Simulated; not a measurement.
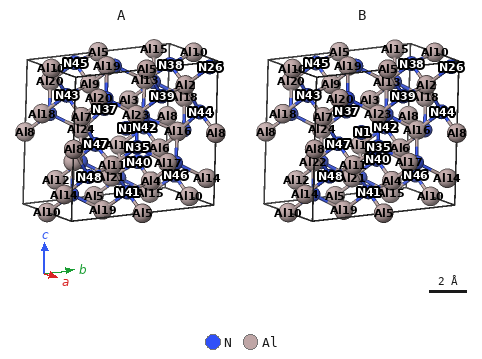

Two geometries of a defect cell of composition Al23N25, drawn at one scale. One is the start of a relaxation, the other its converged end. The picture is a ball-and-stick view of the cell of the calculation (origin shifted), seen slightly off an axis.

Theory: DFT PBE, scalar-relativistic, plane waves, PAW. Settings: plane-wave cutoff 420 eV; k-point mesh 2 × 2 × 2; occupations gaussian; smearing width 0.01 eV; mesh shifted by (0.5, 0.5, 0.5); no spin polarisation; atoms relaxed in a fixed cell; force threshold 0.025 eV/Å; at most 45 steps.

Q: Which one is relaxed?

A: Structure A is the relaxed one. Case: N on a Al site (b), charge +0, atoms relaxed at the host's cell. The atom that moves furthest is an N atom (0.43 Å along [1 1 1]). By element the largest moves are N 0.43 Å, Al 0.13 Å. The lattice vectors keep their values. Some distances before and after: N–N 1.915 → 1.282 Å, N–N 1.902 → 2.246 Å, Al–N 1.902 → 2.091 Å, Al–N 1.902 → 1.838 Å. New near contacts form, among them: N–N (1.91 → 1.28 Å). Bond angles that change, for instance: Al–N–Al 110.7° → 118.2°, N–Al–N 108.2° → 115.6°, Al–N–Al 108.2° → 114.4°. Over 11 accepted moves (13 points after the start) the energy falls by 0.612 eV per cell of the calculation. Largest force component: 0.44 eV/Å at the start, 0.012 eV/Å at the end. The line search rejected the trial step at point 6 of the run, counted from 0. 1 step only repeated the SCF at the same geometry.

Limits of the set-up: the periodic images lie only 8.0 Å apart, so the values are limited by the cell's size.

A run of the PBE relaxation behind this (48 atoms in its input) needed 1.9 min of wall time on 4 threads of Arm Neoverse V1, with a peak memory of 1 GiB. Launch command: `dft run input.yaml --threads 4 --pin off --max-ram 6144MiB --backend cpu --events-out ev --progress --plain --runs-dir out`. The machine was shared, and the program was a development build.
